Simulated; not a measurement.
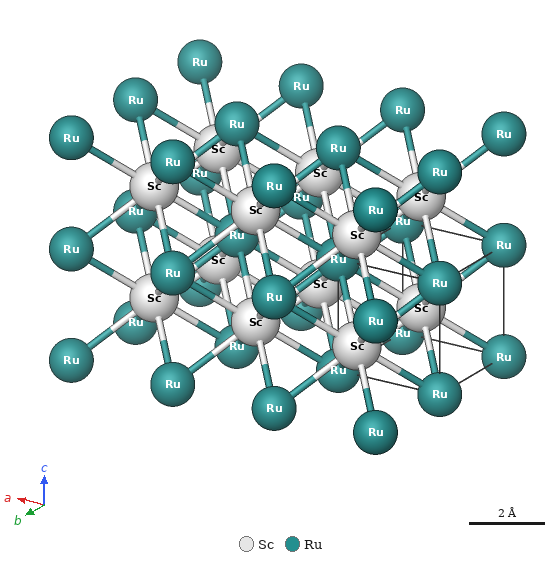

This is a symmetric starting cell of ScRu. Style: ball-and-stick. Shown: the cell of the calculation, repeated 3 × 2 × 2 with one cell outlined, from a free direction.

Level of theory: DFT LDA, scalar-relativistic, plane waves, PAW. (plane-wave cutoff 420 eV; k-point mesh 14 × 14 × 14; occupations gaussian; smearing width 0.1 eV; no spin polarisation)

Change: All lengths are scaled by +3.5 % (volume +11.0 %), the atoms keeping their fractional coordinates. No relaxation follows. The starting cell wasn't computed here and needn't be at equilibrium, so pressure and forces aren't due to the change alone.

Input file:
```yaml
crystal:
  lattice:
    - [3.31651432, 0.0, 0.0]
    - [0.0, 3.31651432, 0.0]
    - [0.0, 0.0, 3.31651432]
  atoms:
    - { symbol: Sc, position: [0.5, 0.5, 0.5] }
    - { symbol: Ru, position: [0.0, 0.0, 0.0] }
basis:
  ecutwfc: 420
kpoints:
  mp_grid: { grid: [14, 14, 14] }
hamiltonian:
  xc: lda
scf:
  occupations: { method: gaussian, width: 0.1 }
output:
  forces: true
  stress: true
  eigenvalues: true
  populations: true
```

Predict the response.

The pressure is −20.1 GPa (not all of it need come from the change, since the unchanged cell can be under pressure at this level too). All forces vanish by symmetry. Some distances before and after: Ru–Sc 2.774 → 2.872 Å. The space group stays Pm-3m (No. 221).

The changed structure in the same view:

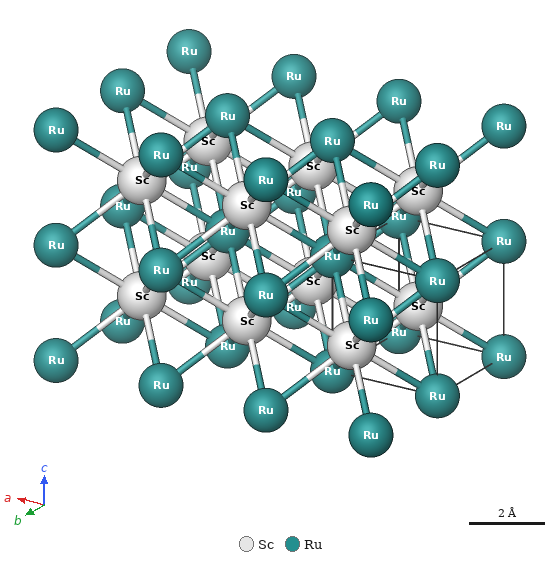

Time and hardware: the LDA single point behind this (2 atoms in its input) took 4.9 s on one thread (processor not recorded). The program was a development build.
